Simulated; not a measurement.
Al17As19: geometry relaxation (part 1 of 3)

Al17As19 (defect cell, 36 atoms in the cell), computed with DFT PBE, scalar-relativistic, plane waves, PAW, no spin polarisation.

The structure derives from a Materials Project entry. It belongs to a series of runs on one base structure; here: As on a Al site (b), charge +0, atoms relaxed at the host's cell. Figures and captions count atoms from 1; the log counts them from 0 in places.

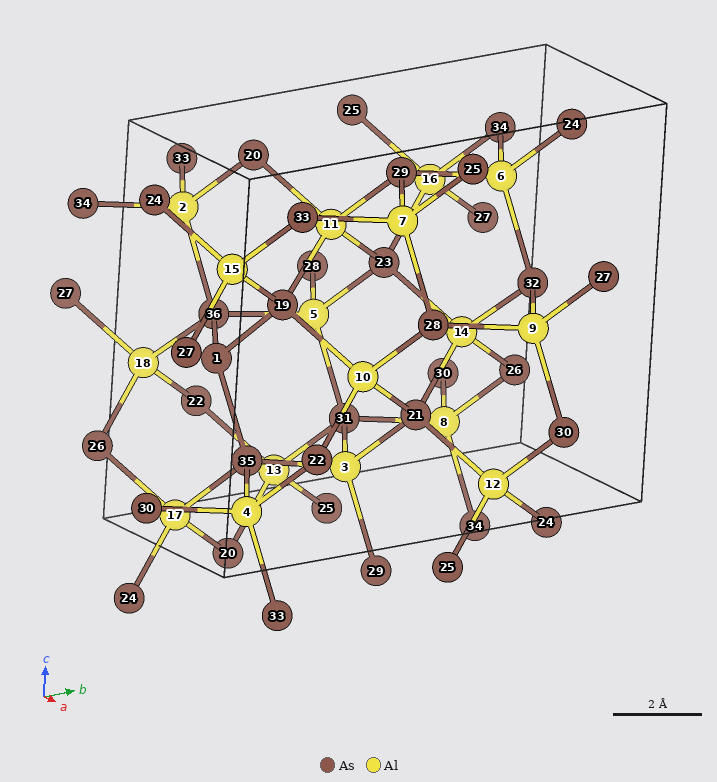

**Figure 1.** The input geometry (ball-and-stick view of the cell of the calculation, seen slightly off an axis; bonded neighbours outside the cell are drawn too; atoms are numbered from 1 in the order of the input). An atom can appear more than once, as a periodic image.

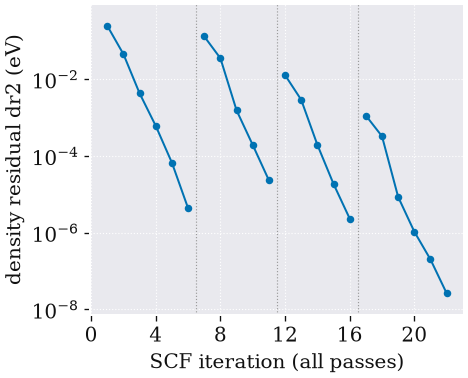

**Figure 2.** Convergence of the self-consistent field: density residual dr2 against the SCF iteration. The dotted lines part the SCF passes of the relaxation: geometry steps, rejected trials and re-solves on a re-selected basis. The passes take 6, 5, 5 and 6 iterations.

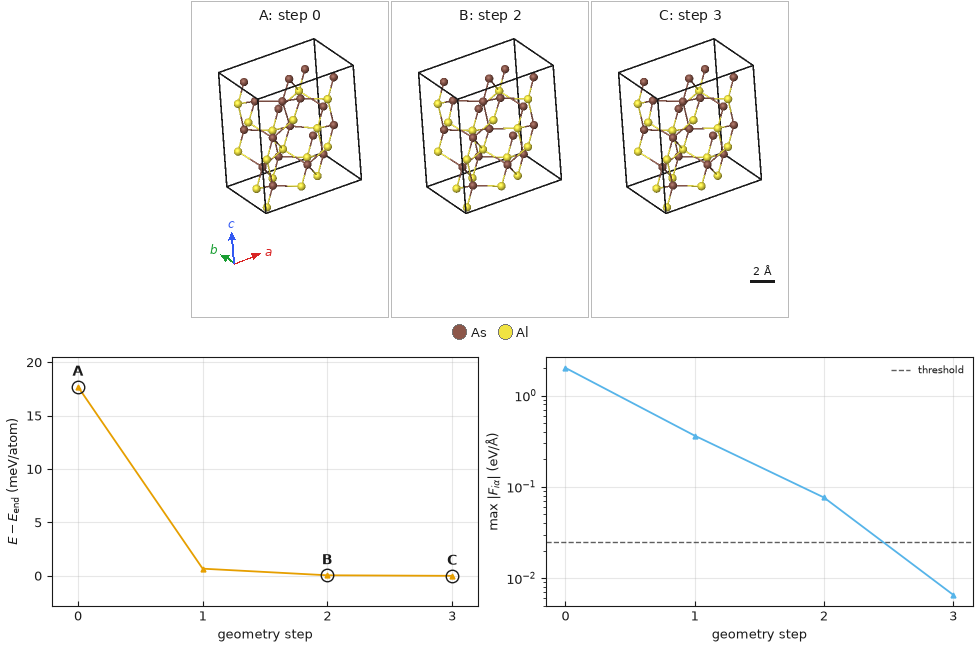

**Figure 3.** Frames of the relaxation (ball-and-stick view of the cell of the calculation (origin shifted), seen slightly off an axis) above the curves, on which the letters mark them (the first geometry is step 0 here and step 1 in the log).

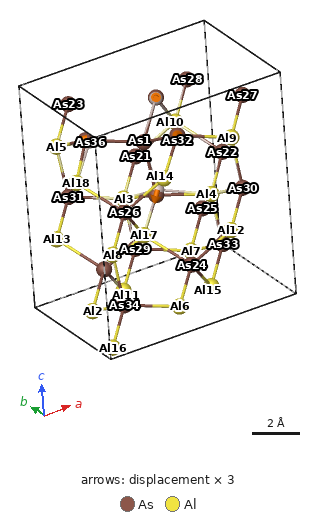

**Figure 4.** Start (faint) and end (solid) with the displacements as orange arrows, magnified 3 times (ball-and-stick view of the cell of the calculation (origin shifted), seen slightly off an axis). Over 3 geometry steps the energy falls by 17.7 meV per atom. Largest force component: 2 eV/Å at the start, 0.0066 eV/Å at the end. The largest move is that of As35, 0.23 Å. Largest moves by element: As 0.23 Å, Al 0.03 Å. The cell stays as it was. Distances before and after: As1–As36 2.390 → 2.605 Å, As1–As35 2.432 → 2.606 Å, Al17–As35 2.620 → 2.470 Å, As1–As19 2.483 → 2.631 Å. Among the angles that change: As1–As35–Al4 115.3° → 106.6°, Al3–As35–Al17 104.7° → 112.2°, As1–As32–Al9 112.6° → 106.6°. (Atoms are counted from 1 in the order of the input.)

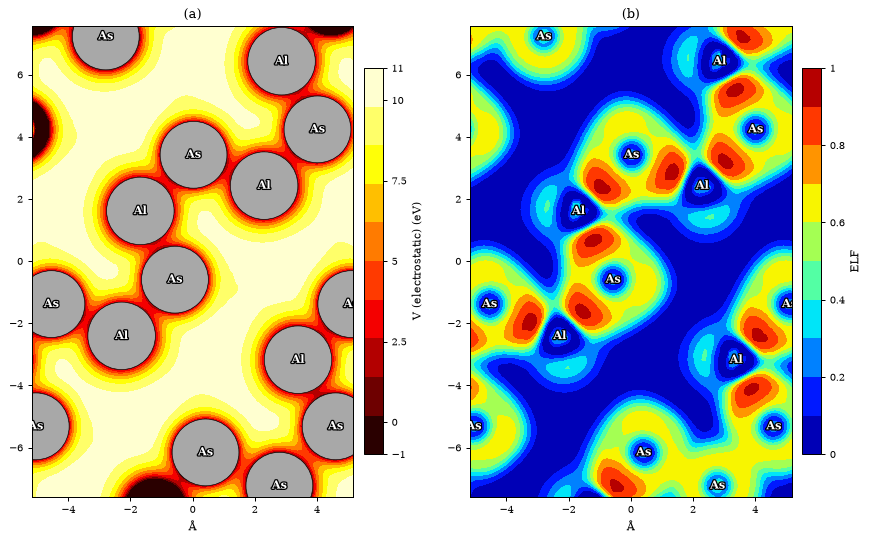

**Figure 5.** (a) electrostatic potential energy of an electron; (b) electron localisation function on the (11̄0) plane of the calculation cell. Grey discs, where drawn, cover atomic cores. The section cuts through As and Al sites. Al–As (2.48 Å): the ELF peaks at about 0.95 between the atoms, as expected for localised, shared-pair bonding. As–As (2.63 Å): the ELF peaks at about 0.70 between the atoms. Outside the cores the potential energy rises away from the atoms and is highest about 2.4 Å from the nearest atoms; outside the discs it spans about 11 eV, and its zero is arbitrary. The fields are those of the smooth PAW valence density.

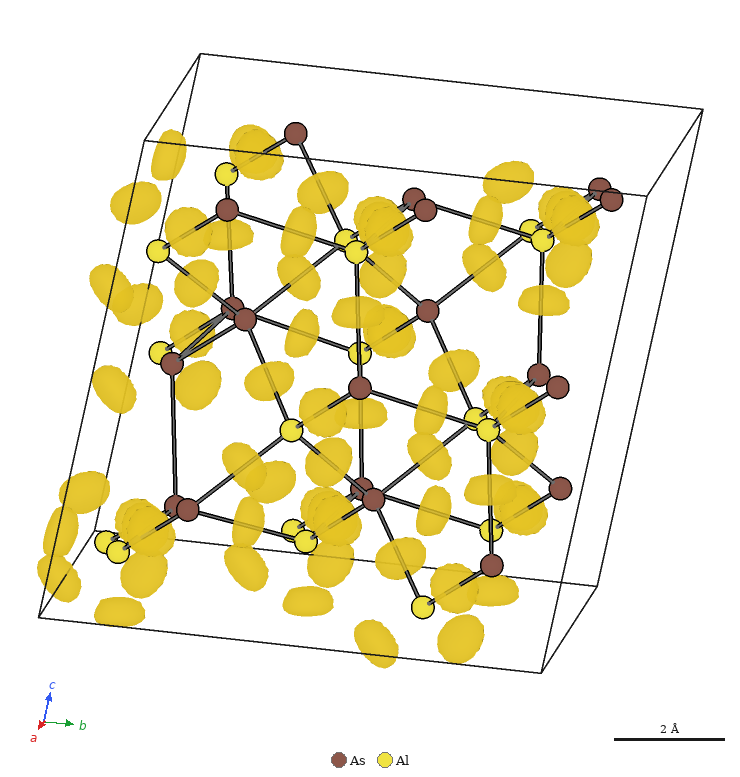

**Figure 6.** Isosurface of the ELF at 0.85 (yellow), seen at an oblique angle. Core shells and regions of very low density are left out. Sticks mark near contacts. The outline is the calculation cell. Along the contacts the grid gives the following. Al–As (2.46 Å): the ELF peaks at about 0.90 between the atoms, which marks a shared electron pair. As–As (2.60 Å): the ELF peaks at about 0.70 between the atoms.

The input that produced these results follows, with the program's output.

### The input
```yaml
crystal:
  lattice:
    - [0.0, -7.0003498244, 6.6411715278]
    - [6.0624807833, 3.5001749122, 6.6411715278]
    - [-6.0624807833, 3.5001749122, 6.6411715278]
  atoms:
    - { symbol: As, position: [0.4413474732, 0.1162150191, 0.4456813662] }
    - { symbol: Al, position: [0.111342818, 0.111342818, 0.7780094847] }
    - { symbol: Al, position: [0.4446761513, 0.4446761513, 0.111342818] }
    - { symbol: Al, position: [0.7780094847, 0.111342818, 0.111342818] }
    - { symbol: Al, position: [0.111342818, 0.4446761513, 0.4446761513] }
    - { symbol: Al, position: [0.4446761513, 0.7780094847, 0.7780094847] }
    - { symbol: Al, position: [0.7780094847, 0.4446761513, 0.7780094847] }
    - { symbol: Al, position: [0.111342818, 0.7780094847, 0.111342818] }
    - { symbol: Al, position: [0.7780094847, 0.7780094847, 0.4446761513] }
    - { symbol: Al, position: [0.7224539291, 0.3891205958, 0.3891205958] }
    - { symbol: Al, position: [0.3891205958, 0.3891205958, 0.7224539291] }
    - { symbol: Al, position: [0.7224539291, 0.7224539291, 0.0557872625] }
    - { symbol: Al, position: [0.0557872625, 0.3891205958, 0.0557872625] }
    - { symbol: Al, position: [0.3891205958, 0.7224539291, 0.3891205958] }
    - { symbol: Al, position: [0.7224539291, 0.0557872625, 0.7224539291] }
    - { symbol: Al, position: [0.0557872625, 0.7224539291, 0.7224539291] }
    - { symbol: Al, position: [0.3891205958, 0.0557872625, 0.0557872625] }
    - { symbol: Al, position: [0.0557872625, 0.0557872625, 0.3891205958] }
    - { symbol: As, position: [0.5701494214, 0.2292025407, 0.5772840932] }
    - { symbol: As, position: [0.2362127375, 0.2362127375, 0.9028794042] }
    - { symbol: As, position: [0.5695460709, 0.5695460709, 0.2362127375] }
    - { symbol: As, position: [0.9028794042, 0.2362127375, 0.2362127375] }
    - { symbol: As, position: [0.2362127375, 0.5695460709, 0.5695460709] }
    - { symbol: As, position: [0.5695460709, 0.9028794042, 0.9028794042] }
    - { symbol: As, position: [0.9028794042, 0.5695460709, 0.9028794042] }
    - { symbol: As, position: [0.2362127375, 0.9028794042, 0.2362127375] }
    - { symbol: As, position: [0.9028794042, 0.9028794042, 0.5695460709] }
    - { symbol: As, position: [0.8473238487, 0.5139905153, 0.5139905153] }
    - { symbol: As, position: [0.5139905153, 0.5139905153, 0.8473238487] }
    - { symbol: As, position: [0.8473238487, 0.8473238487, 0.180657182] }
    - { symbol: As, position: [0.180657182, 0.5139905153, 0.180657182] }
    - { symbol: As, position: [0.5247920413, 0.8461375549, 0.5085799736] }
    - { symbol: As, position: [0.8473238487, 0.180657182, 0.8473238487] }
    - { symbol: As, position: [0.180657182, 0.8473238487, 0.8473238487] }
    - { symbol: As, position: [0.5258711198, 0.1805940903, 0.1886485057] }
    - { symbol: As, position: [0.1857845394, 0.1797756026, 0.5072991837] }
  host:
    lattice:
      - [4.0416538556, 0.0, 0.0]
      - [-2.0208269278, 3.5001749122, 0.0]
      - [0.0, 0.0, 6.6411715278]
    atoms:
      - { symbol: Al, position: [0.3333333333, 0.6666666667, 0.0006951207] }
      - { symbol: Al, position: [0.6666666667, 0.3333333333, 0.5006951207] }
      - { symbol: As, position: [0.3333333333, 0.6666666667, 0.3753048793] }
      - { symbol: As, position: [0.6666666667, 0.3333333333, 0.8753048793] }
basis:
  ecutwfc: 420
  xc_grid: 2
kpoints:
  mp_grid: { grid: [2, 2, 2], shift: [0.5, 0.5, 0.5] }
hamiltonian:
  xc: pbe
scf:
  occupations: { method: gaussian, width: 0.01 }
output:
  forces: true
  stress: false
  eigenvalues: true
  charged_corrections:
    defect_position: [0.44467615, 0.11134282, 0.44467615]
    epsilon: [[11.2462, 0.0, 0.0], [0.0, 11.2462, 0.0], [0.0, 0.0, 12.0316]]
  write_density: true
  write_potential: true
  elf: true
  volumetric_format: npy
relax:
  adjacent_minimum: "off"
  f_tol: 0.025
  max_steps: 45
```

Command:
```bash
dft run input.yaml --threads 4 --pin off --max-ram 10240MiB --backend cpu --events-out ev --progress --plain --runs-dir out
```

### The program's output
```
Engine: dft, aarch64-unknown-linux-gnu
Pseudopotentials: kind: paw
Pseudopotential: As, paw, valence charge 15, recommended cutoff 420 eV (normal), As.paw
Pseudopotential: Al, paw, valence charge 3, recommended cutoff 420 eV (normal), Al.paw
Functional definition: PBE
  parameter kappa = 0.804
  parameter beta = 0.06672455060314922
  exchange = pbe_x(kappa = kappa, mu = beta*pi^2/3)
  correlation = pbe_c(beta = beta)
Crystal: 36 atoms, lattice volume = 845.544 Å³
Basis set: ecut = 420 eV, 16469 PW (Γ), exchange–correlation on 144×144×144 points (8 copies of the dense FFT grid, shifted against one another)
Bands: 204, of which v1, the nominal top of the filled ones, is band 168 counted from 1 (167 counted from 0)
Symmetry: 1 space group operations
Space group: P1 (ITA 1), of the structure as read, at distance tolerance 9.5e-5 Å
k-points: 4 of 8 (time reversal used)
Non-local potential: As, projectors of the file, l = 0: 2, l = 1: 2, l = 2: 3, l = 3: 1
Non-local potential: Al, projectors of the file, l = 0: 2, l = 1: 2, l = 2: 1
PAW form: soft (Blöchl's): semilocal exchange-correlation on the pseudo side does not see the compensation charge
PAW one-centre angular grid: As, 590 points (default); XC on 64 Gauss nodes
PAW one-centre angular grid: Al, 110 points (default); XC on 64 Gauss nodes
Initial density: superposition of atomic densities (neutral atoms: chi_scale 0, normalization atom), corrected by the library's trained network
Initial wavefunctions: pseudopotential atomic-orbital guess
Functional: x = pbe(κ = 0.804, μ = 0.2195149727645171), c = pbe(β = 0.06672455060314922)
SCF iter   1: F=—  HF=-101418.753292 eV  |F-HF|=—  |Δ(HF+E_count)|=         —  Δρ=2.58e-3  dr2=2.46e-1  ethr=1.77e-3  ⟨swp⟩=6.0  Hψ=3104  notcnv=0  defer=72
preconditioner: auto → Resta (q_TF=auto, 2.339 Å⁻¹)  ε∞=4.5  [insulator: Δε(μ)=0.788 eV  Ē_g=8.236 eV  σ=0.010 eV  W_gap=1.00  n_scr=196 (ndim 8)  ℏωp=15.4 eV  f_vac=0.022  D(μ)=0.00/eV (n_scr^D=0)  ε∞_Penn≈4.5]
SCF iter   2: F=—  HF=-101418.699988 eV  |F-HF|=—  |Δ(HF+E_count)|=   5.33e-2  Δρ=1.33e-3  dr2=4.48e-2  ethr=7.31e-5  ⟨swp⟩=3.0  Hψ=983  notcnv=0  defer=125
SCF iter   3: F=—  HF=-101418.689147 eV  |F-HF|=—  |Δ(HF+E_count)|=   1.08e-2  Δρ=4.81e-4  dr2=4.27e-3  ethr=1.33e-5  ⟨swp⟩=3.0  Hψ=1393  notcnv=0  defer=125
SCF iter   4: F=—  HF=-101418.687899 eV  |F-HF|=—  |Δ(HF+E_count)|=   1.25e-3  Δρ=2.04e-4  dr2=6.05e-4  ethr=1.27e-6  ⟨swp⟩=2.0  Hψ=1507  notcnv=0  defer=125
SCF iter   5: F=—  HF=-101418.687898 eV  |F-HF|=—  |Δ(HF+E_count)|=   8.39e-7  Δρ=7.38e-5  dr2=6.63e-5  ethr=1.80e-7  ⟨swp⟩=2.0  Hψ=1363  notcnv=0  defer=125
SCF iter   6: F=-101418.687950 eV  HF=-101418.687946 eV  |F-HF|=3.96e-6  |Δ(HF+E_count)|=   4.76e-5  Δρ=1.87e-5  dr2=4.33e-6  ethr=4.65e-9  ⟨swp⟩=18.2  Hψ=7732  notcnv=0
SCF 1 converged in 6 iterations: F = -101418.687950 eV  dr2 = 4.33e-6
  greatest PAW one-centre occupation: 0.999 electrons in one spin orbital (limit 2), on the As atom at site 0 (counted from 0), in its partial waves of l = 2
relax step   1: F+E_penalty+E_count = -101418.68794953 eV  Δ(F+E_penalty+E_count) = +0.000e0 eV  max|allowed force component| = 2.010e0 eV/Å  Δτ_max = 0.0000 Å  (6 SCF iters, dr2 threshold 1.56e-5 eV, accepted)
Initial density: handed on by an earlier stage of this run
Initial wavefunctions: those handed on with the density
iter 1 solved again at ethr=3.95e-5 eV; its pass at ethr=3.10e-3 eV (dr2=1.33e-1 eV) is discarded
SCF iter   1: F=—  HF=-101419.320111 eV  |F-HF|=—  |Δ(HF+E_count)|=         —  Δρ=4.19e-3  dr2=1.30e-1  ethr=3.95e-5  ⟨swp⟩=2.0  Hψ=2564  notcnv=0  defer=121
preconditioner: auto → Resta (q_TF=auto, 2.339 Å⁻¹)  ε∞=4.5  [insulator: Δε(μ)=1.088 eV  Ē_g=8.232 eV  σ=0.010 eV  W_gap=1.00  n_scr=196 (ndim 8)  ℏωp=15.4 eV  f_vac=0.022  D(μ)=0.00/eV (n_scr^D=0)  ε∞_Penn≈4.5]
SCF iter   2: F=—  HF=-101419.304951 eV  |F-HF|=—  |Δ(HF+E_count)|=   1.52e-2  Δρ=2.29e-3  dr2=3.51e-2  ethr=3.88e-5  ⟨swp⟩=2.8  Hψ=883  notcnv=0  defer=121
SCF iter   3: F=—  HF=-101419.301676 eV  |F-HF|=—  |Δ(HF+E_count)|=   3.28e-3  Δρ=3.73e-4  dr2=1.54e-3  ethr=1.04e-5  ⟨swp⟩=3.2  Hψ=1414  notcnv=0  defer=121
SCF iter   4: F=—  HF=-101419.301415 eV  |F-HF|=—  |Δ(HF+E_count)|=   2.61e-4  Δρ=1.13e-4  dr2=1.93e-4  ethr=4.59e-7  ⟨swp⟩=2.0  Hψ=1510  notcnv=0  defer=121
SCF iter   5: F=-101419.301415 eV  HF=-101419.301398 eV  |F-HF|=1.63e-5  |Δ(HF+E_count)|=   1.68e-5  Δρ=4.74e-5  dr2=2.32e-5  ethr=2.98e-8  ⟨swp⟩=16.8  Hψ=6869  notcnv=0
SCF 2 converged in 5 iterations: F = -101419.301415 eV  dr2 = 2.32e-5
relax step   2: F+E_penalty+E_count = -101419.30141452 eV  Δ(F+E_penalty+E_count) = -6.135e-1 eV  max|allowed force component| = 3.640e-1 eV/Å  Δτ_max = 0.1959 Å  (5 SCF iters, dr2 threshold 1.00e-4 eV, accepted)
SCF iter   1: F=—  HF=-101419.325261 eV  |F-HF|=—  |Δ(HF+E_count)|=         —  Δρ=1.22e-3  dr2=1.28e-2  ethr=3.51e-5  ⟨swp⟩=4.0  Hψ=1331  notcnv=0  defer=122
preconditioner: auto → Resta (q_TF=auto, 2.339 Å⁻¹)  ε∞=4.5  [insulator: Δε(μ)=1.119 eV  Ē_g=8.232 eV  σ=0.010 eV  W_gap=1.00  n_scr=196 (ndim 8)  ℏωp=15.4 eV  f_vac=0.022  D(μ)=0.00/eV (n_scr^D=0)  ε∞_Penn≈4.5]
SCF iter   2: F=—  HF=-101419.323815 eV  |F-HF|=—  |Δ(HF+E_count)|=   1.45e-3  Δρ=6.64e-4  dr2=2.90e-3  ethr=3.80e-6  ⟨swp⟩=2.0  Hψ=966  notcnv=0  defer=122
SCF iter   3: F=—  HF=-101419.323734 eV  |F-HF|=—  |Δ(HF+E_count)|=   8.08e-5  Δρ=1.37e-4  dr2=1.95e-4  ethr=8.63e-7  ⟨swp⟩=2.0  Hψ=1388  notcnv=0  defer=122
SCF iter   4: F=—  HF=-101419.323732 eV  |F-HF|=—  |Δ(HF+E_count)|=   1.71e-6  Δρ=3.79e-5  dr2=1.86e-5  ethr=5.80e-8  ⟨swp⟩=2.0  Hψ=1366  notcnv=0  defer=122
SCF iter   5: F=-101419.323733 eV  HF=-101419.323732 eV  |F-HF|=1.70e-6  |Δ(HF+E_count)|=   4.68e-7  Δρ=1.55e-5  dr2=2.33e-6  ethr=2.46e-9  ⟨swp⟩=18.5  Hψ=8839  notcnv=0
SCF 3 converged in 5 iterations: F = -101419.323733 eV  dr2 = 2.33e-6
```

The PBE relaxation behind this (36 atoms in its input) needed 1.9 min of wall time on 4 threads of Arm Neoverse V2, with a peak memory of 3.2 GiB. The machine was shared, so the time is rough. The program was a development build.
